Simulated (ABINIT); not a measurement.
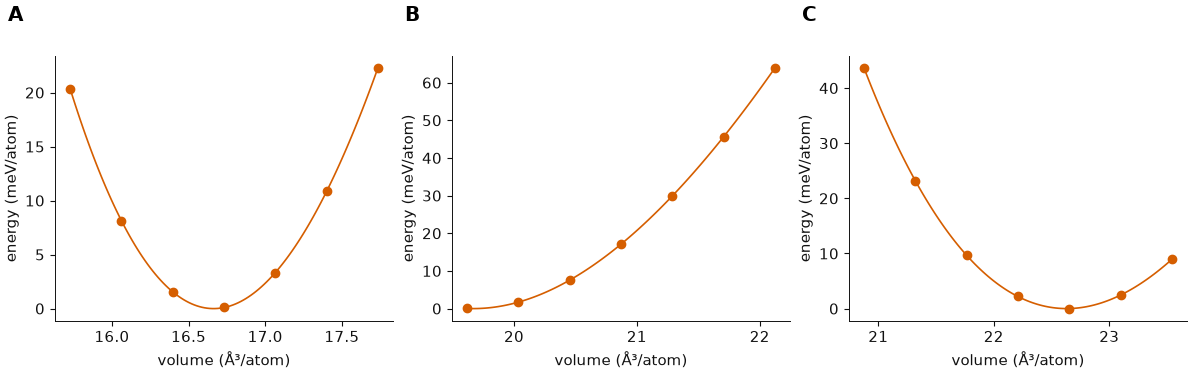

Each panel shows the energy against volume for one of these solids: CdS, Fm-3m (No. 225); SnAu, P6_3/mmc (No. 194); Ti, Fm-3m (No. 225).

Computed with ABINIT 10.8.3: plane-wave DFT, no spin polarisation; energies at scaled volumes of the given cell, shape and fractions fixed, counted from the fit's minimum, third-order Birch-Murnaghan fit. Level: PBEsol.

Question: Match the panels to the solids.

Answer: A is Ti (energy from 0.10 meV/atom to 22.27 meV/atom, V0 16.66 Å³/atom, B0 114 GPa); B is CdS (energy from 0.04 meV/atom to 63.88 meV/atom, V0 19.67 Å³/atom, B0 83.7 GPa); C is SnAu (energy from 0.01 meV/atom to 43.63 meV/atom, V0 22.63 Å³/atom, B0 85.4 GPa).

For CdS, limits of the calculation: the fit and the printed pressures may not fully agree, or the minimum may lie near the end of the range; pressures at fixed basis lie under the slope of the energies.

For SnAu, limits of the calculation: pressures at fixed basis lie under the slope of the energies; spin-orbit coupling left out, heavy elements; the atomic fractions, and in a volume scan the shape, are frozen while scaling, which makes layered, chain and framework solids too stiff.

For Ti, limits of the calculation: pressures at fixed basis lie under the slope of the energies.

Run times: 3 timed runs behind this (PBEsol equation of state) needed 1.7 to 28 min of wall time each, on one thread of Arm Neoverse V2. Launch command: `abinit run.abi > log 2>&1`. The hosts were shared with other jobs.
